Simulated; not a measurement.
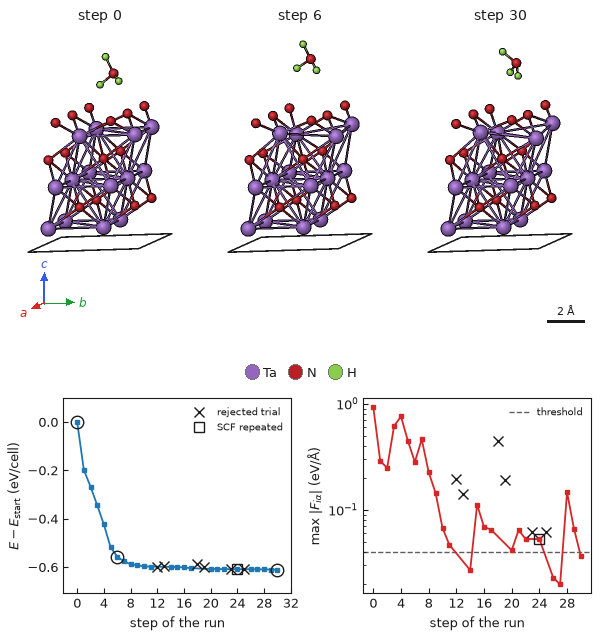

Frames of a constrained relaxation of a slab of composition Ta$_{12}$H$_{3}$N$_{13}$ (cut from the Fm-3m phase), marked on the history of the run. A ball-and-stick model of the cell of the calculation, outlined in the plane, without the vacuum (origin shifted), seen slightly off an axis.

Case: 1 NH3 a cell, inverted, over a bridge N-N site. The slab is the (1 1 1) face of TaN with NH3 on it. 12 atoms are held fixed.

All numbers below come from DFT PBE+D3(BJ), scalar-relativistic, plane waves, PAW. (plane-wave cutoff 420 eV; k-point mesh 4 × 4 × 1; occupations gaussian; smearing width 0.1 eV; no spin polarisation; dipole correction; atoms relaxed in a fixed cell; force threshold 0.04 eV/Å; at most 100 steps)

> What happens along the run?

Over 23 accepted moves (30 points after the start) the energy falls by 0.610 eV per cell of the calculation. The largest force component left free by the constraints goes from 0.92 to 0.037 eV/Å. The line search rejected the trial steps at points 12, 13, 18, 19, 23, 25 of the run, counted from 0. 1 step only repeated the SCF at the same geometry. The forces were under the threshold at step 14 (counted from 0), but the run went on from there. The largest move is that of an H atom, 0.89 Å at 39° to the normal (+c side). By element the largest moves are H 0.89 Å, N 0.76 Å, Ta 0.24 Å. The lattice vectors keep their values. Some distances before and after: Ta–Ta 3.208 → 3.416 Å, Ta–Ta 3.208 → 3.002 Å, Ta–Ta 3.208 → 3.360 Å, N–Ta 2.012 → 2.161 Å. Bond angles that change, for instance: Ta–N–Ta 91.9° → 83.2°, Ta–N–Ta 177.3° → 168.9°, Ta–N–Ta 91.9° → 99.2°. From step 0 to 6: H atoms move most (0.99 Å), energy −0.556 eV per cell of the calculation. From step 6 to 30: an H atom moves most (0.82 Å), energy −54.1 meV per cell of the calculation.

Limits of the set-up: the periodic images lie only 6.2 Å apart, so the values are limited by the cell's size.

The PBE+D3(BJ) relaxation behind this (28 atoms in its input) took 9.5 min on 4 threads of Intel Xeon 6975P-C (Granite Rapids), with a peak memory of 3 GiB. Command: `dft run input.yaml --threads 4 --pin off --max-ram 10240MiB --backend cpu --events-out ev --progress --plain --runs-dir out`. The host was shared with other jobs. The program was a development build.
